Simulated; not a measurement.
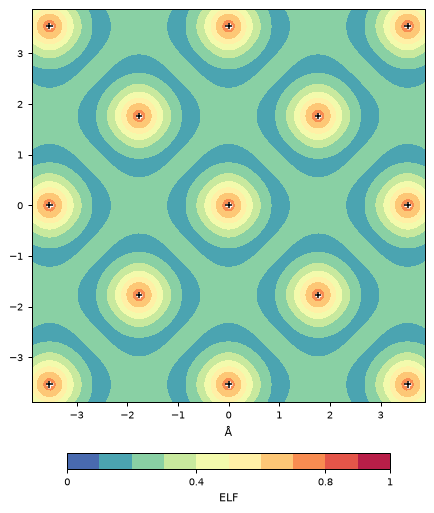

The electron localisation function on a plane through atoms (crosses mark nuclei in the plane).

Computed with an electronic-structure code, DFT, PBE, PAW, plane waves, scalar-relativistic.

Candidates:
A. Si, a = 5.44 Å, b = 5.44 Å, c = 5.44 Å, α = 90.00°, β = 90.00°, γ = 90.00°. Space group Fd-3m.
B. Ni, a = 3.53 Å, b = 3.53 Å, c = 3.53 Å, α = 90.00°, β = 90.00°, γ = 90.00°. Space group Fm-3m; computed pressure about −3 GPa in this cell; the program warned that a starting moment wasn't kept; spin-polarised, but the moments vanished.
C. FeAgO2, a = 3.04 Å, b = 3.04 Å, c = 12.39 Å, α = 90.00°, β = 90.00°, γ = 120.00°. Space group P6₃/mmc; computed pressure about 4 GPa in this cell; spin-polarised.

**Which candidate gave the map?**

Candidate B: Ni on the (100) plane of the conventional cell, which holds Ni. Ni–Ni (2.50 Å): the ELF is about 0.25 at the midpoint (no localised pair shows between them).

Time and hardware: 3 timed runs behind this (inputs of 2 to 8 atoms) took 1.2 to 13 s of wall time each, on 2 threads of various Arm Neoverse and Intel Xeon processors. The hosts were shared, and the program was a development build.
